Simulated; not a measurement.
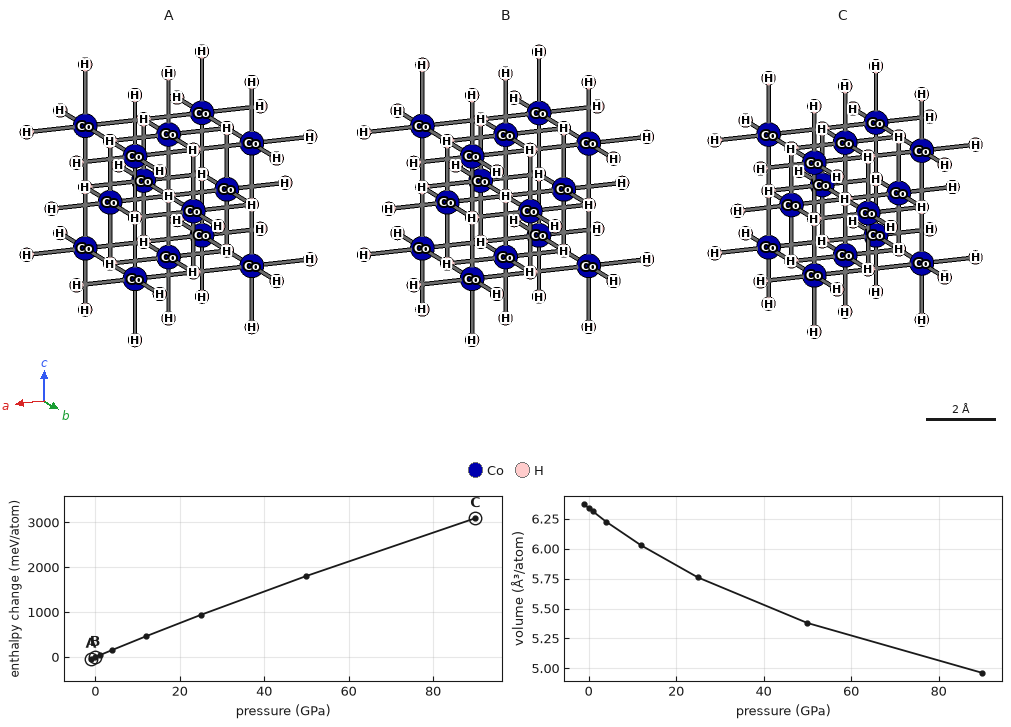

Members of a series of calculations on solid CoH (set up in Fm-3m), marked on the first curve. Style: ball-and-stick. Shown: the conventional cell (4 times the calculation's cell), from a free direction. Lengths and directions refer to the drawn axes.

Theory: DFT PBE, scalar-relativistic, plane waves, PAW. Set-up: plane-wave cutoff 420 eV; k-point mesh 20 × 20 × 20; occupations gaussian; smearing width 0.1 eV; collinear spin.

Question: How does the crystal respond to pressure?

Answer: The structure is relaxed at several pressures. A (pressure −1.0 GPa): enthalpy change −39.7 meV/atom, volume 6.37 Å³ per atom. B (pressure 0.0 GPa): enthalpy change 0.0 meV/atom, volume 6.34 Å³ per atom. C (pressure 90.0 GPa): enthalpy change 3095 meV/atom, volume 4.96 Å³ per atom. The rest compares A with C. The volume changes by −22.1 %, with a = b = c 3.708 → 3.411 Å (−8.0 %). Near-neighbour distances before and after: Co–H 1.854 → 1.706 Å.

Cost: 8 of the runs behind this (inputs of 2 atoms) needed 20 to 38 s of wall time each (median 34 s), on one thread (processor not recorded). Among them: PBE cell relaxation, 38 s. The program was a development build.
